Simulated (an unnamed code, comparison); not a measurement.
System: WP (orthorhombic MnP-type (B31)), space group Pnma (No. 62).

Computed with the unnamed code: density functional and related methods for the ideal system with static nuclei, beside a published experiment.

```json
{"setting": "measurement temperature", "value": "300 K"}
{"setting": "method", "value": "LDA"}
{"setting": "wave cutoff", "value": "420 eV"}
{"setting": "k mesh", "value": "6x12x6"}
```

The measurement: powder XRD, Rietveld refinement; powder.

Describe the result: the comparison of calculated and measured values of the lattice constant. The cases: a; b; c.

The mean deviation, computed less measured, is −0.038 Å and the mean absolute deviation 0.038 Å; every computed value is too low. The largest miss is that of a: 5.664 computed against 5.722 Å measured. The values, computed (measured): a 5.664 (5.722); b 3.211 (3.243); c 6.189 (6.211).

```json
{"value": "a", "computed lattice constant (Å)": "5.664", "measured": "5.722"}
{"value": "b", "computed lattice constant (Å)": "3.211", "measured": "3.243"}
{"value": "c", "computed lattice constant (Å)": "6.189", "measured": "6.211"}
```

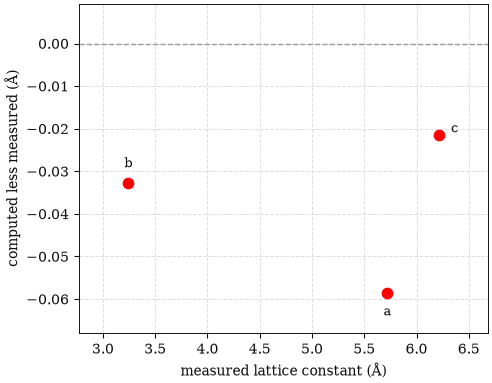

The deviations are plotted against the measured values.

Notes kept with the whole set of runs made for this paper; some concern runs or levels that aren't shown here:
- The PBEsol cell is sensitive to the k mesh: b moves from 3.238 to 3.221 Å between the 4×6×4 mesh of the earlier, looser relaxation and the final 6×12×6 mesh; a still denser mesh was not tried.
- The LDA cell is sensitive to the k mesh: b moves from 3.221 to 3.211 Å between the 4×6×4 mesh of the earlier, looser relaxation and the final 6×12×6 mesh; a still denser mesh was not tried.
- Cells, moduli and phonons were computed without spin-orbit coupling.
- The levels differ in their occupations: smearing of 0.1 eV for LDA; smearing of 0.15 eV for PBEsol.
- Plain PBE (with or without D3, U or spin-orbit coupling) is not among the levels shown.
- r2SCAN is not among the levels shown.

Wall-clock times with 8 atoms in the input, where recorded: LDA single point, 2.4 s on 4 threads of Intel Xeon Platinum 8488C (Sapphire Rapids); LDA cell relaxation (2 runs), 20 to 39 s each on 4 threads of Intel Xeon Platinum 8488C (Sapphire Rapids); PBEsol cell relaxation, 53 s on 4 threads of Arm Neoverse V2. Launch command: `dft run input.yaml --threads 4 --pin off --max-ram 10240MiB --backend cpu --events-out ev --progress --plain --runs-dir out`. The times give a sense of scale, and aren't a controlled comparison. The hosts were shared, so the times are rough. The unnamed code was a development build.
